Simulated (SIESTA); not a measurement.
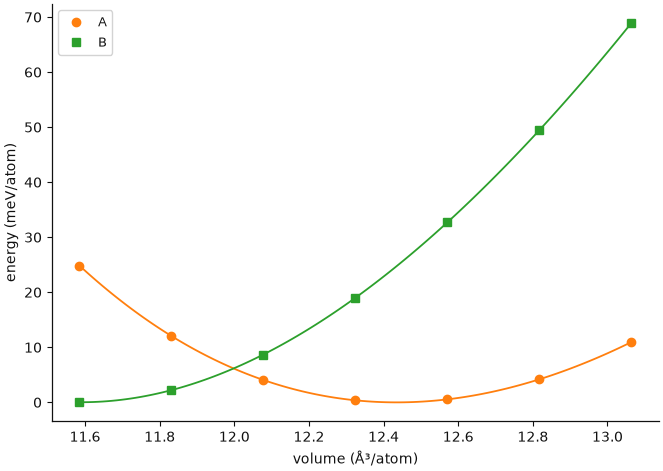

The figure compares two calculations of the energy against volume, each curve from its own zero. The first is for MgZnO₂, space group P3m1 (No. 156).

The cell holds 4 atoms.

How it was computed, with SIESTA 5.4.2: DFT in numerical atomic orbitals with pseudopotentials, no spin polarisation; energies at scaled volumes of the given cell, shape and fractions fixed, counted from the fit's minimum, third-order Birch-Murnaghan fit. Level: PBE.

- k mesh: 9×9×5
- occupations: Fermi–Dirac
- smearing width: 0.05 eV
- potentials: PseudoDojo 0.4 standard, converted to PSML, two zetas on semicore shells
- program settings: basis DZP, mesh cutoff 800 Ry

In the second, the level changes from PBE to LDA.

Question: Which of A and B is the second calculation, and what did the change do?

Answer: B. The equilibrium volume falls from 12.44 to 11.59 Å³/atom (−6.8 %) and the bulk modulus rises from 121 to 146 GPa (+21 %). As usual, the local density approximation binds more tightly than this gradient-corrected functional.

For PBE, limits of the calculation: mulliken charges of long orbitals; short basis over semicore shells; valence orbitals made in semicore potential; shape and atomic fractions are frozen while scaling, which makes layered, chain and framework solids too stiff.

For LDA, limits of the calculation: the fit and the printed pressures don't fully agree, or the minimum lies near the end of the range; mulliken charges of long orbitals; short basis over semicore shells; valence orbitals made in semicore potential; shape and atomic fractions are frozen while scaling, which makes layered, chain and framework solids too stiff.

V0 and the bulk modulus come from third-order Birch–Murnaghan fits.

Wall time of the runs with 4 atoms in the input: LDA single point (7 runs), 32 to 36 s each; PBE single point (7 runs), 35 to 41 s each; LDA equation of state, 4 min; PBE equation of state, 4.4 min. They ran on one thread of Arm Neoverse V2. The times give a sense of scale, and aren't a controlled comparison. The hosts were shared, so the times are rough.
